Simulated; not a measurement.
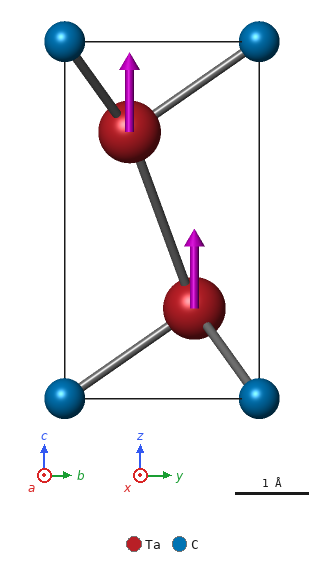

Energy scan for crystalline Ta2C (P-3m1), in which the whole Ta sublattice is shifted rigidly, along Cartesian [0 0 1], all else fixed. The picture shows the reference cell. The purple arrows give the direction of positive displacement. The picture is a ball-and-stick view of the cell of the calculation, seen along the a axis.

Method: DFT PBEsol, scalar-relativistic, plane waves, PAW. Set-up: plane-wave cutoff 420 eV; k-point mesh 18 × 18 × 10; occupations gaussian; smearing width 0.15 eV; no spin polarisation. Energies (free energies at the smearing named) are counted from the relaxed crystal.

```xyz
3
Lattice="3.0953 0.0000 0.0000 -1.5477 2.6806 0.0000 0.0000 0.0000 4.9211" Properties=species:S:1:pos:R:3 pbc="T T T"
Ta    0.0000    1.7871    1.2444
Ta    1.5477    0.8935    3.6767
C     0.0000    0.0000    0.0000
```

**Predict the energy profile (the displacement: −0.5000, −0.3750, −0.2500, −0.1250, 0.0000, 0.0625, 0.1250, 0.1875, 0.2500, 0.3125, 0.3750, 0.4375, 0.5000 Å).**

```csv
displacement (Å),ΔE (eV/cell)
−0.5000,2.11
−0.3750,1.22
−0.2500,0.55
−0.1250,0.14
0.0000,0.00
0.0625,0.04
0.1250,0.14
0.1875,0.31
0.2500,0.55
0.3125,0.86
0.3750,1.22
0.4375,1.64
0.5000,2.11
```

Points that are alike by symmetry were computed once.

The lowest computed point lies at the displacement 0.00 Å (0.00 eV/cell). The end points stand at 2.11 eV/cell (−0.50 Å) and 2.11 eV/cell (0.50 Å). A fit over the points gives a curvature at zero of about 18 eV/Å² per cell. The well is symmetric. At the highest point the shortest interatomic distance is 1.94 Å, against 2.18 Å in the reference. The distortion takes the space group from P-3m1 to P3m1.

The computed profile (hollow markers are points alike by symmetry):

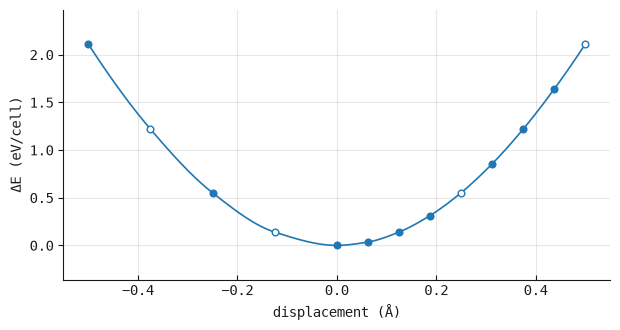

Run times: 9 of the runs behind this (PBEsol single point; inputs of 3 atoms) took 1.7 to 18 s of wall time each (median 12 s), on 1 to 2 threads of AMD EPYC 9R45 (Zen 5) or Intel Xeon Platinum 8488C (Sapphire Rapids). Launch command of the longest: `dft run input.yaml --threads 1 --pin off --max-ram 2560MiB --backend cpu --events-out ev --progress --plain --runs-dir out`. The hosts were shared, so the times are rough. The program was a development build.
